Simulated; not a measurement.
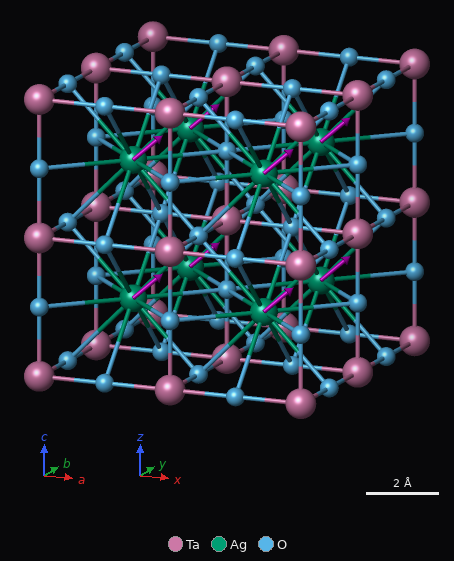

A scan of a crystal of TaAgO3 (Pm-3m): the whole Ag sublattice is shifted rigidly, along Cartesian [1 1 1], all else fixed. The picture shows the reference cell. The purple arrows give the direction of positive displacement. A ball-and-stick model of the cell of the calculation, repeated 2 × 2 × 2 with one cell outlined, seen slightly off an axis.

Method: DFT PBEsol, scalar-relativistic, plane waves, PAW. Settings: plane-wave cutoff 420 eV; k-point mesh 8 × 8 × 8; occupations gaussian; smearing width 0.05 eV; no spin polarisation. Energies (free energies at the smearing named) are counted from the cell as listed in its source, which wasn't relaxed.

```
Ta Ag O
1.0
     3.99937    0.00000    0.00000
     0.00000    3.99937    0.00000
     0.00000    0.00000    3.99937
Ta Ag O
1 1 3
Direct
  0.00000 0.00000 0.00000
  0.50000 0.50000 0.50000
  0.00000 0.00000 0.50000
  0.00000 0.50000 0.00000
  0.50000 0.00000 0.00000
```

Predict the energy profile (the displacement: −0.3000, −0.2250, −0.1500, −0.0750, 0.0000, 0.0375, 0.0750, 0.1125, 0.1500, 0.1875, 0.2250, 0.2625, 0.3000 Å).

Answer.
```tsv
displacement (Å)	E − E(ref) (meV/cell)
−0.3000	29.8
−0.2250	14.2
−0.1500	5.5
−0.0750	1.2
0.0000	0.0
0.0375	0.3
0.0750	1.2
0.1125	2.9
0.1500	5.5
0.1875	9.1
0.2250	14.2
0.2625	20.9
0.3000	29.8
```

Points that are alike by symmetry were computed once.

The lowest computed point lies at the displacement 0.00 Å (0.0 meV/cell). The end points stand at 29.8 meV/cell (−0.30 Å) and 29.8 meV/cell (0.30 Å). The curvature at zero is about 0.44 eV/Å² per cell. The well is symmetric. The distortion takes the space group from Pm-3m to R3m.

As a plot (hollow markers are points alike by symmetry):

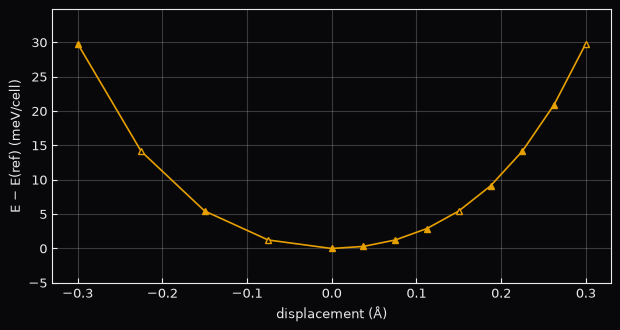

Cost: 9 of the runs behind this (PBEsol single point; inputs of 5 atoms) took 1.9 to 5.7 s of wall time each (median 5.5 s), on one thread (processor not recorded). The program was a development build.
